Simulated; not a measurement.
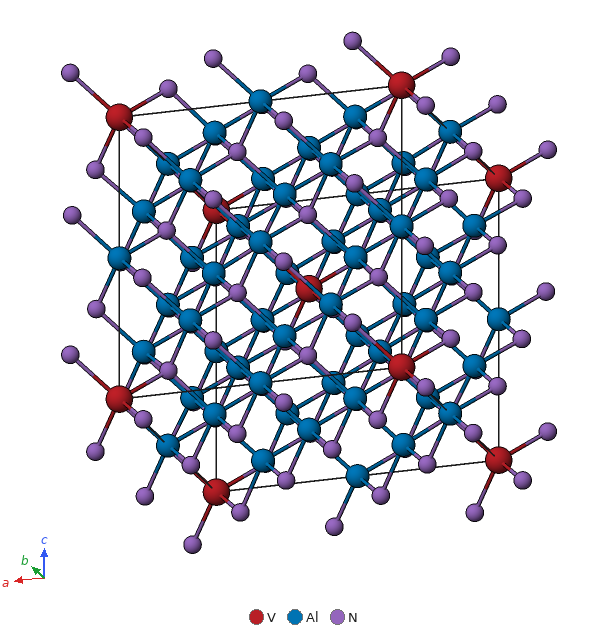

Figure: ball-and-stick view from a general direction. The drawn cell (a repeat of the simulation cell) is drawn as a box. Some atoms of the next cells are drawn as well. Cell: a = 8.806 Å, b = 8.806 Å, c = 8.806 Å, α = 90.00°, β = 90.00°, γ = 90.00°.

This is Al$_{15}$VN$_{16}$. Within 0.01 Å the space group is I-43m (No. 217), body-centred cubic. Content of the cell: 30 Al, 2 V, 32 N (Z = 2). About every V there are four N in a tetrahedral arrangement at about 2.0 Å. Al bonds to four N in a tetrahedral arrangement at about 1.9 Å. The bonds build a three-dimensional framework.

Starting structure: a structure listed in the Materials Project, repeated into a supercell with a point defect put in. The atoms were relaxed in a fixed cell with the program, DFT PBE, scalar-relativistic, plane waves, PAW.

Cost: the PBE relaxation behind this (32 atoms in its input) took 33 s of wall time on 4 threads of Arm Neoverse V1, with a peak memory of 1.1 GiB. The host was shared, so the time is rough. The program was a development build.
